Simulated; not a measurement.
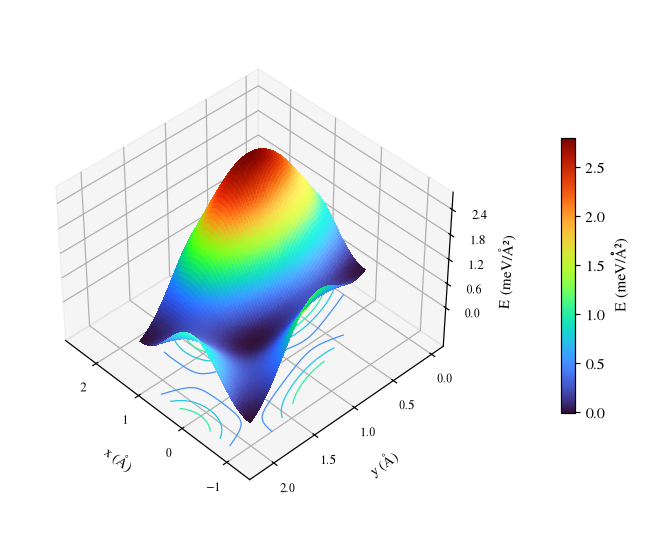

Energy landscape of a bilayer of two C sheets, the upper one turned by 180 degrees about the normal (4 atoms in the cell). The upper layer of a bilayer is slid over the lower one; relaxed at each slide: nothing; the origin of the map has C3 above C1; the distance between the facing planes is held at 3.46 Å. Places are given modulo a cell vector. The map is drawn in real space over the plane of the slide. Grid: 6 × 6 points; 7 points were computed and 29 follow by symmetry. Energies are in meV/Å², from the lowest grid point. At a held distance the lowest stacking need not be the one that binds best once the distance relaxes. The calculation used DFT PBE+D3(BJ), scalar-relativistic, plane waves, PAW. Settings: cutoff 420 eV, k-mesh 15×15×1, gaussian smearing 0.1 eV, no spin polarisation.

The picture shows a relief with its contours projected below, the highest walls cut off. Between grid points the surface is interpolated. 

Summarise what can be read from the map.

The lowest grid point is at (0/6, 0/6) of the cell vectors; the map holds 2 wells of about this depth. No other kind of well shows on this grid. The highest grid point, (4/6, 2/6) of the cell vectors, lies 2.80 meV/Å² above the lowest. On the interpolated surface the easiest way out of the lowest well to a well of about the same depth near (2/6, 4/6) of the cell vectors passes a barrier of about 0.26 meV/Å². Facing atoms of the upper layer at the lowest point: C above C, C above a hollow; at the highest: C above C.

Grid values (meV/Å²):

| second ↓, first → | 0/6 | 1/6 | 2/6 | 3/6 | 4/6 | 5/6 |
| --- | --- | --- | --- | --- | --- | --- |
| 5/6 | 0.25 | 0.26 | 0.25 | 0.25 | 0.26 | 0.25 |
| 4/6 | 0.82 | 0.25 | 0.00 | 0.25 | 0.82 | 1.12 |
| 3/6 | 1.12 | 0.25 | 0.25 | 1.12 | 2.11 | 2.11 |
| 2/6 | 0.82 | 0.26 | 0.82 | 2.11 | 2.80 | 2.11 |
| 1/6 | 0.25 | 0.25 | 1.12 | 2.11 | 2.11 | 1.12 |
| 0/6 | 0.00 | 0.25 | 0.82 | 1.12 | 0.82 | 0.25 |

The whole map (7 points run) took 71 s on 1 thread of Arm Neoverse V1 (shared host).

PAW datasets: the set soft_1.
